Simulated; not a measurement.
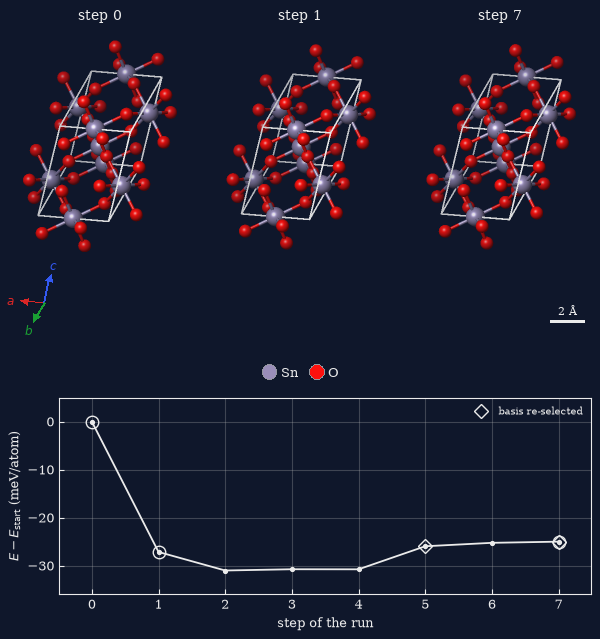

Frames of a relaxation of solid SnO₂ (set up in Imma), marked on the history of the run. A ball-and-stick model of the cell of the calculation, seen from a free direction.

The run lets cell and atoms move.

All numbers below come from an electronic-structure code, Kohn-Sham DFT of a periodic cell, LDA, built-in PAW.

The input:
```yaml
crystal:
  lattice:
    - [-3.248897, 3.41447, 3.414021]
    - [3.248897, -3.41447, 3.414021]
    - [3.248897, 3.41447, -3.414021]
  atoms:
    - { symbol: Sn, position: [0.5, 0.0, 0.0] }
    - { symbol: Sn, position: [0.5, 0.5, 0.5] }
    - { symbol: Sn, position: [0.003599, 0.753599, 0.25] }
    - { symbol: Sn, position: [0.996401, 0.246401, 0.75] }
    - { symbol: O, position: [0.806496, 0.803774, 0.497278] }
    - { symbol: O, position: [0.806496, 0.309218, 0.002722] }
    - { symbol: O, position: [0.302435, 0.24594, 0.056495] }
    - { symbol: O, position: [0.689445, 0.24594, 0.443505] }
    - { symbol: O, position: [0.310555, 0.75406, 0.556495] }
    - { symbol: O, position: [0.193504, 0.690782, 0.997278] }
    - { symbol: O, position: [0.697565, 0.75406, 0.943505] }
    - { symbol: O, position: [0.193504, 0.196226, 0.502722] }
hamiltonian:
  xc: lda
  pseudopotentials: { kind: paw }
kpoints:
  mp_grid: { grid: [5, 5, 5] }
scf:
  occupations: { method: fermi_dirac, width: 0.05 }
output:
  forces: true
  stress: true
  eigenvalues: true
  write_density: true
  write_potential: true
  elf: true
  volumetric_format: npy
relax:
  f_tol: 0.01
  max_steps: 40
  cell: { stress_tol: 0.05, p_target: 5.0 }
```

Command:
```bash
dft run input.yaml --threads 4 --pin off --max-ram 11264MiB --backend cpu --events-out ev --progress --plain --runs-dir out
```

**What happens along the run?**

After 5 accepted moves (7 points after the start) the energy has fallen by 25.0 meV per atom. With the target pressure of 5 GPa, the enthalpy E + pV changes by −57.3 meV per atom. Largest force component: 0.14 eV/Å at the start, 0.0014 eV/Å at the end. Pressure: −11.45 GPa at the start and 4.99 GPa at the end. The SCF was repeated twice at an unchanged geometry on a basis and grid sized afresh for the cell, which shifted the energy by 4.8 meV per atom at most. The largest moves relative to the cell, 0.027 Å, are those of O atoms. Largest moves by element: O 0.027 Å, Sn 0.024 Å. The volume changes by −8.2 %, with a = b = c 5.820 → 5.655 Å (−2.8 %), α 112.1° → 111.6°, β 108.2° → 108.4°, γ 108.2° → 108.4°. Among the contacts that change: O–Sn 2.093 → 2.023 Å, O–Sn 2.096 → 2.043 Å. Within 0.06 Å the space group is P4_2/mnm at the start and P4_2/mnm at the end; at a tighter tolerance it can be lower. The run took 38 s on 4 threads of Arm Neoverse V2 (shared host), peak memory 0.64 GiB. Energy changes below include the shifts from bases selected anew. From step 0 to 1: volume −8.8 %, energy −27.1 meV per atom. From step 1 to 7: O atoms move most (0.02 Å), volume +0.6 %, energy +2.1 meV per atom.

```json
{"step": "0", "E − E(0), meV/atom": "0.00", "largest force component, eV/Å": "0.1394", "pressure, GPa": "-11.45", "volume, Å³/atom": "12.624", "note": ""}
{"step": "1", "E − E(0), meV/atom": "-27.14", "largest force component, eV/Å": "0.1753", "pressure, GPa": "7.30", "volume, Å³/atom": "11.520", "note": ""}
{"step": "2", "E − E(0), meV/atom": "-30.99", "largest force component, eV/Å": "0.0338", "pressure, GPa": "4.76", "volume, Å³/atom": "11.638", "note": ""}
{"step": "3", "E − E(0), meV/atom": "-30.73", "largest force component, eV/Å": "0.0024", "pressure, GPa": "5.02", "volume, Å³/atom": "11.620", "note": ""}
{"step": "4", "E − E(0), meV/atom": "-30.75", "largest force component, eV/Å": "0.0007", "pressure, GPa": "5.00", "volume, Å³/atom": "11.620", "note": ""}
{"step": "5", "E − E(0), meV/atom": "-25.95", "largest force component, eV/Å": "0.0017", "pressure, GPa": "4.35", "volume, Å³/atom": "11.620", "note": "same geometry, new basis"}
{"step": "6", "E − E(0), meV/atom": "-25.23", "largest force component, eV/Å": "0.0013", "pressure, GPa": "5.00", "volume, Å³/atom": "11.588", "note": ""}
{"step": "7", "E − E(0), meV/atom": "-24.99", "largest force component, eV/Å": "0.0014", "pressure, GPa": "4.99", "volume, Å³/atom": "11.588", "note": "same geometry, new basis"}
```
